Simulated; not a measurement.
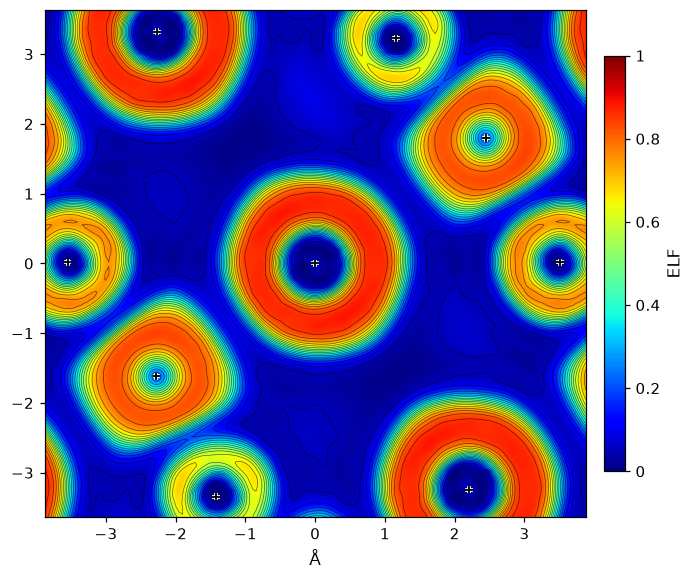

The ELF on a plane through atoms (crosses mark nuclei in the plane).

Theory: DFT PBE, scalar-relativistic, plane waves, PAW.

Candidates:
A. HfO2, a = 5.16 Å, b = 5.21 Å, c = 5.35 Å, α = 90.00°, β = 99.67°, γ = 90.00°. Space group P2₁/c; a structure from a database of computed crystals, not necessarily the ambient phase.
B. Ba6ScTi5O18 (cell with a defect), a = 7.06 Å, b = 7.06 Å, c = 9.15 Å, α = 74.73°, β = 74.73°, γ = 68.53°. Spin-polarised.
C. LiHf8O16 (cell with a defect), a = 6.78 Å, b = 7.33 Å, c = 7.33 Å, α = 90.57°, β = 116.24°, γ = 116.24°. The program warned that a starting moment wasn't kept; spin-polarised, but the moments vanished.

Question: Which system is this?

Answer: Candidate B: Ba6ScTi5O18 on the (001) plane of the calculation cell, which holds Ba, Sc, Ti and O. Sc–O (2.07 Å): the ELF peaks at about 0.85 in the valence shell of O, 0.6 Å from its nucleus, and drops to about 0.15 between the two atoms: no localised pair shows between them. Ba–O (2.79 Å): the ELF is about 0.15 at the midpoint; no localised pair shows between them.

Wall times: PBE cell relaxation (12 atoms), 28 s; PBE relaxation (2 runs, 25 to 30 atoms), 2.1 to 2.7 min each. They ran on 8 threads of Arm Neoverse V1 or Arm Neoverse V2. This isn't a like-for-like benchmark. The hosts were shared with other jobs. The program was a development build.
